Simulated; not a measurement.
# Al₂Cu: what the fields show

```
Al Cu
1.0
     0.00000   -4.08417    0.00000
     0.00000    0.00000    2.84639
   -12.25252    0.81683    0.00000
Al Cu
6 3
Direct
  0.98334 0.50000 0.91668
  0.91667 0.50000 0.58335
  0.85000 0.50000 0.25002
  0.31667 0.50000 0.08335
  0.45000 0.50000 0.75002
  0.38334 0.50000 0.41668
  0.95000 0.00000 0.75002
  0.88334 0.00000 0.41668
  0.81667 0.00000 0.08335
```

Space group Pm; a cell that goes back to a database of computed crystals (as listed there, or changed since), not necessarily the ambient phase; not relaxed (largest force 1.9 eV/Å); computed without spin polarisation.

Method: DFT PBEsol, scalar-relativistic, plane waves, PAW.

The density is the valence pseudo-density of a PAW calculation; it isn't the true density close to the nuclei.

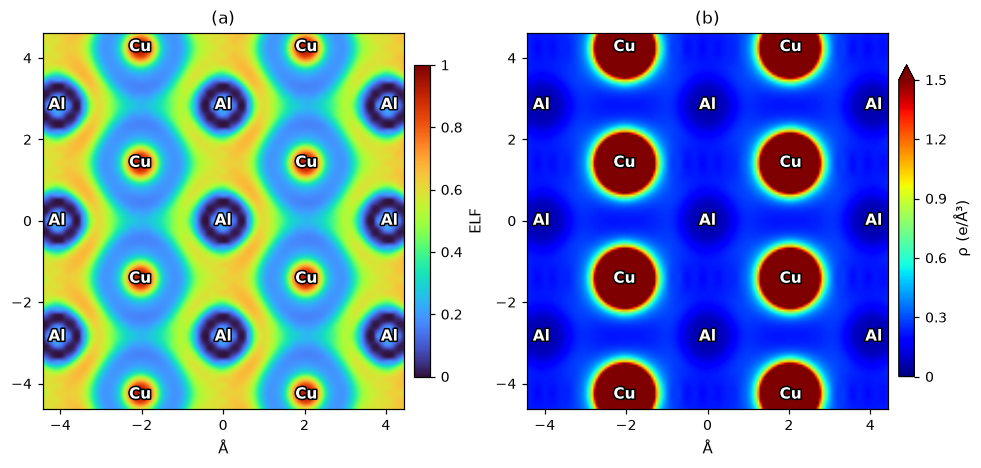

Figure 1. (a) electron localisation function; (b) valence pseudo-density on the (001) plane of the conventional cell.

**What do the fields say about this system?**

Atoms in the plane: Al and Cu.
Al–Cu (2.49 Å): ρ at the midpoint is about 0.31 e/Å³; the ELF peaks at about 0.65 between the atoms.
Cu–Cu (2.85 Å): the density is about 0.22 e/Å³ at the midpoint; the ELF is about 0.25 at the midpoint: no shared electron pair shows on this line.
Between the atoms the lowest density in this plane is 0.19 e/Å³.
The features right at Cu lie inside the PAW spheres, where the map follows smoothed inner orbitals and isn't to be read closely.

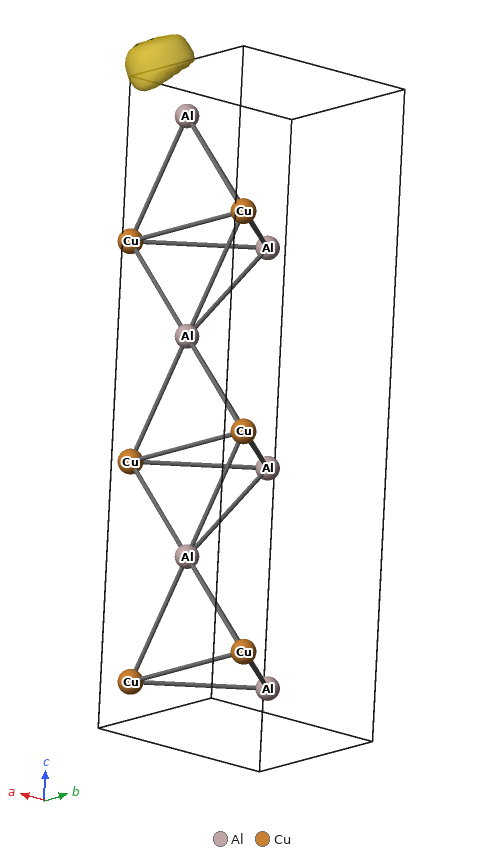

Figure 2. Isosurface of the electron localisation function at 0.75 (yellow), seen at an oblique angle. Only the valence region is drawn (cores and ρ < 0.01 e/Å³ removed). Sticks mark near contacts.

**What do the ELF domains correspond to?**

At this value the surface marks out one region between bonded Al–Al atoms, counted in one cell of 9 atoms. Regions shared between cells count once. Profiles from the grid: Al–Al (2.38 Å): the ELF peaks at about 0.85 between the atoms.

**Does the calculation make it a metal, or give it a gap?**

It is metallic or semimetallic at this level of theory: no gap opens.

Timing: the PBEsol single point behind this (9 atoms in its input) took 68 s (wall time) on 2 threads of Intel Xeon at 2.7 GHz, with a peak memory of 1.1 GiB. Command: `dft run input.yaml --threads 2 --pin off --max-ram 5120MiB --backend cpu --events-out ev --progress --plain --runs-dir out`. The host was shared, and the program was a development build.
